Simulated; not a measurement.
What is the Fermi surface of TiCd (P4/nmm)?

The calculation's input:

```yaml
crystal:
  lattice:
    - [2.904, 0.0, 0.0]
    - [0.0, 2.904, 0.0]
    - [0.0, 0.0, 8.954]
  atoms:
    - { symbol: Ti, position: [0.0, 0.5, 0.608] }
    - { symbol: Ti, position: [0.5, 0.0, 0.392] }
    - { symbol: Cd, position: [0.0, 0.5, 0.13] }
    - { symbol: Cd, position: [0.5, 0.0, 0.87] }
basis:
  ecutwfc: 420
kpoints:
  mp_grid: { grid: [14, 14, 6] }
hamiltonian:
  xc: pbe
scf:
  occupations: { method: gaussian, width: 0.05 }
output:
  forces: true
  eigenvalues: true
  eigenstates:
    nscf_kmesh: { grid: [34, 34, 12] }
    top_band: c6
    de_dk: true
    localisation: true
  stress: true
checkpoint:
  write: ck
  compress: false
  write_wavefunctions: false
  write_every: 100000
```

Command:

```sh
dft run input.yaml --threads 1 --pin off --max-ram 3072MiB --backend cpu --events-out ev --progress --plain --runs-dir out
```

These are results of DFT PBE, scalar-relativistic, plane waves, PAW; levels and slopes on a dense k mesh at the converged density, not measurements. No spin polarisation. k mesh for the levels: 34×34×12. Cell and positions as given, without relaxation.

Three bands cross the Fermi level; this is a three-dimensional metal. The density of states at the Fermi level is 2.1 states/eV per primitive cell. The intraband plasma frequencies along the cartesian axes x, y and z of the cell as given are 4.0, 4.0 and 3.5 eV.

Band 31: one hole pocket centred at M (0.84 % of the zone); mean Fermi speed 8.1 × 10⁵ m/s; weight Cd (53 %) and Ti (47 %).
Band 32: one open hole tube parallel to Γ–Z; mean Fermi speed 5.6 × 10⁵ m/s.
Band 33: four open electron tubes parallel to Γ–Z; mean Fermi speed 3.3 × 10⁵ m/s; weight Ti (85 %) and Cd (15 %).
A pocket cut by a face of the zone is counted once with the part on the opposite face.
Weights are shares of the states' density in the atoms' Voronoi cells.

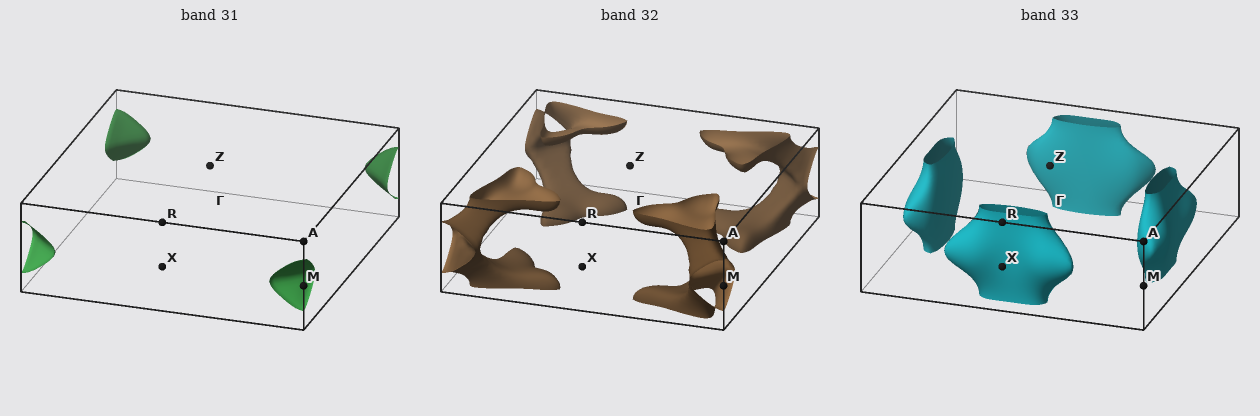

Each panel holds one band. The brighter face of a sheet looks towards empty states.

Spin-orbit coupling is left out; with Cd it can split, shift or remove sheets. A magnetic state wasn't tried and may lie lower. Necks and pockets thinner than about two mesh steps aren't resolved, so separate pockets may in truth be joined.

Cost: the run behind this (4 atoms in its input) took 2.4 min of wall time on one thread of Arm Neoverse V1, with a peak memory of 1.6 GiB. The host was shared, and the program was a development build.
